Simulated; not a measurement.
Input of the run:

```
crystal:
  lattice:
    - [1.881403, 3.258685, 0.0]
    - [-1.881403, 3.258685, 0.0]
    - [0.0, 0.0, 4.092985]
  atoms:
    - { symbol: Yb, position: [0.0, 0.0, 0.0] }
    - { symbol: Si, position: [0.3333, 0.3334, 0.5] }
    - { symbol: Si, position: [0.6666, 0.6667, 0.5] }
kpoints:
  mp_grid: { grid: [7, 7, 6], shift: [0, 0, 0] }
  band_path:
    path:
      - [0.0, 0.0, 0.0]
      - [0.49999999, -4.0e-08, 0.0]
      - [0.66666662, 0.33333327, 0.0]
      - [0.0, 0.0, 0.0]
      - [0.0, 0.0, 0.5]
      - [0.49999999, -4.0e-08, 0.5]
      - [0.66666662, 0.33333327, 0.5]
      - [0.0, 0.0, 0.5]
      - [0.49999999, -4.0e-08, 0.5]
      - [0.49999999, -4.0e-08, 0.0]
      - [0.66666662, 0.33333327, 0.5]
    npoints: 14
magnetization:
  spin_polarized: false
scf:
  occupations: { method: gaussian, width: 0.0149 }
  lower_state_search: "off"
  max_iter: 200
hamiltonian:
  pseudopotentials: { kind: paw }
  xc: r2scan
basis:
  ecutwfc: 500
  fft_grid_basis: typed
output:
  forces: true
  stress: true
  eigenvalues: true
  bader: true
  populations: true
  elf: true
  write_potential: true
  volumetric_format: npy
  dos:
    e_range: [-12, 8]
    de: 0.05
    projected: { site_lists: { Si: [Si], Yb: [Yb] } }
checkpoint:
  read: saved_state
```

Launched with:
```bash
dft run input.yaml --threads 1 --pin off --max-ram 2560MiB --backend cpu --events-out ev --progress --plain --runs-dir out
```

Predict the main features of the band structure and density of states. The path is Γ–M–K–Γ–A–L–H–A–L–M–H.

A metal: 2 bands cross the Fermi level along this path. The last band that the electron count would fill rises to 0.65 eV above the Fermi level between Γ and A, leaving holes there, and the next band dips to 0.38 eV below it at A, holding electrons: an overlap of 1.03 eV. At H the nearest levels lie 0.56 eV below and 1.50 eV above the Fermi level. 5 bands within 1.5 eV of the Fermi level are narrower than 0.3 eV along the path; they lie between −0.9 and −0.5 eV and signal localised states.

The cell is at 15 GPa in this functional. Spin-orbit coupling is left out, which matters for Yb.

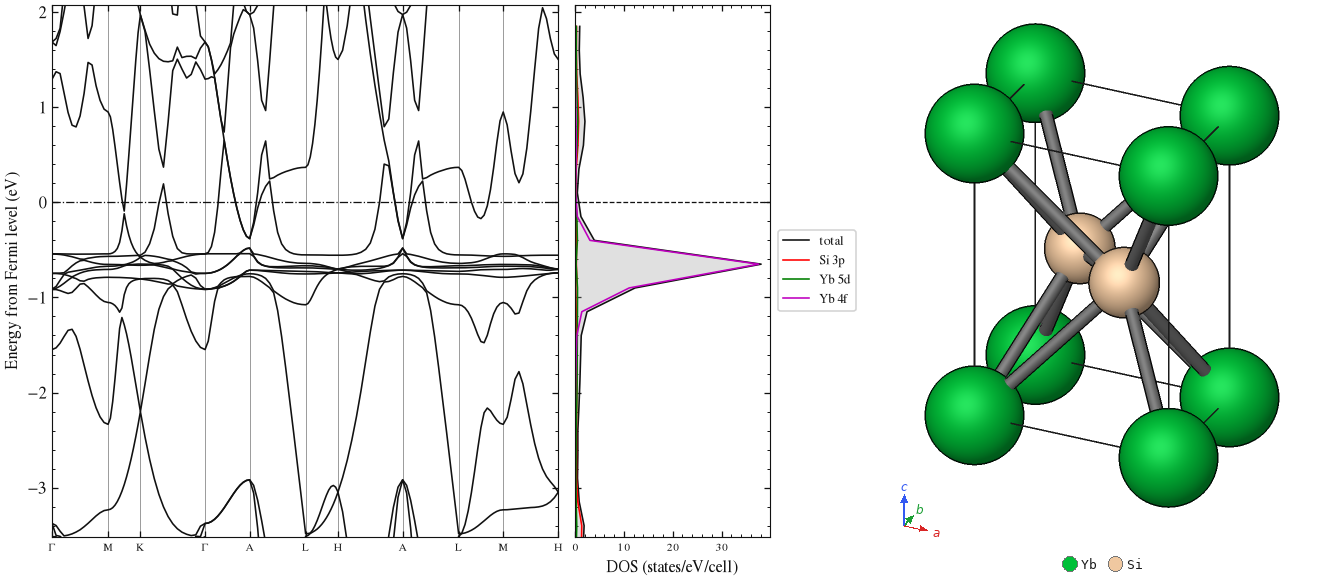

Band structure and density of states, beside the structure. Energies are counted from the Fermi level. The path runs straight from each named point to the next. The partial curves are projected on Löwdin-orthogonalised atomic shells.

Run time: the run behind this (3 atoms in its input) took 2 min on one thread of Intel Xeon 6975P-C (Granite Rapids). The host was shared with other jobs. The program was a development build.
